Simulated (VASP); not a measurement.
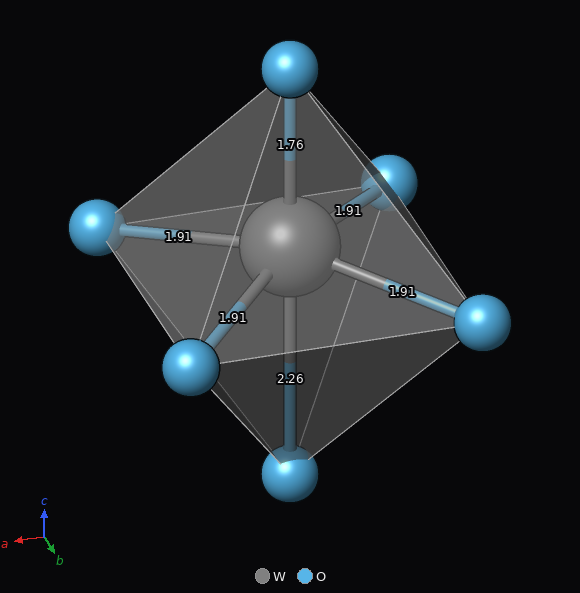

Coordination of W in WO3 (P4/nmm); bond lengths in Å. Continuous shape measures are computed against ideal polyhedra (0 is ideal; above about 3 the distortion is strong). Source: the geometry relaxed with VASP Kohn-Sham DFT of a periodic cell, revPBE with D3, VASP PAW PBE potentials, recommended (VASP 6.6.1).

> Name the coordination polyhedron and say how regular it is.

WO6: a slightly distorted octahedron (coordination number 6, S = 0.39; next best trigonal prism, S = 17.1).

> Does the central atom sit at the centroid of its ligands?

No, it is displaced by 0.28 Å; the site symmetry is 4mm.

The revPBE+D3 cell relaxation behind this (8 atoms in its input) took 14 min of wall time on one MPI rank of Intel Xeon 6975P-C (Granite Rapids). The host was shared with other jobs, which can slow a run.
